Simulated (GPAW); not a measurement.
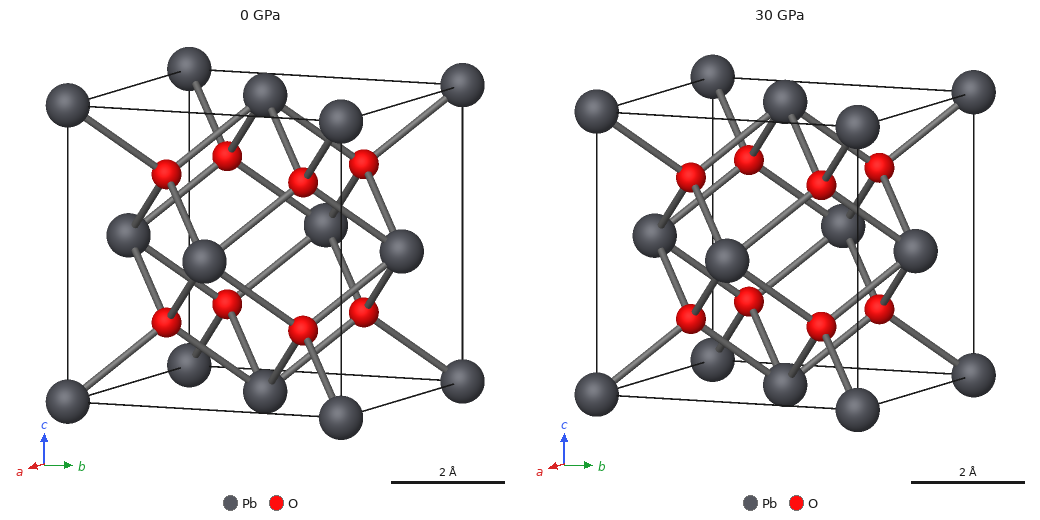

PbO₂, fluorite (CaF₂ type), space group Fm-3m (No. 225), relaxed (cell and atoms) under a series of hydrostatic pressures; the conventional cell is drawn at the lowest and the highest, to one scale (sticks follow a distance rule). The start was a structure listed in the Materials Project. It needn't be the stable form of this composition.

Alike in all runs: GPAW 26.7.0; functional PBEsol; potentials PAW data sets generated in the run's folder for this functional; cutoff 800 eV; k mesh 9 × 9 × 9 on the run's cell of 3 atoms; occupations fermi-dirac, width 0.05 eV; no spin polarisation; no spin-orbit coupling.

```tsv
pressure (GPa)	volume (Å³/atom)	a (Å)
0.0	12.499	5.313
2.0	12.345	5.291
4.9	12.133	5.261
9.7	11.823	5.216
20.0	?	?
29.9	10.891	5.075
```

Question: What equation of state do the given rows imply, and what volume does it predict for the missing row?

Answer: The fit gives V0 = 12.50 Å³/atom, B0 = 152 GPa and B0′ = 5.1, which puts the volume at 20.0 GPa at 11.30 Å³/atom. The run gave volume 11.294 Å³/atom; a 5.137 Å.

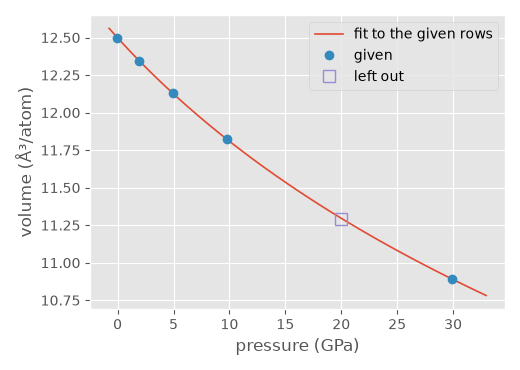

Volume against pressure, with the fit. The structure was kept in its own symmetry, so a change to another phase within this range wouldn't be seen.

Caveat: the grids may change between steps; spin-orbit coupling is left out, which matters for Pb, in volumes and forces too.

Cost: 6 timed runs behind this (PBEsol cell relaxation; inputs of 3 atoms) needed 88 s to 1.8 min of wall time each (median 90 s), on one thread of Arm Neoverse V2. The hosts were shared with other jobs, which can slow a run.
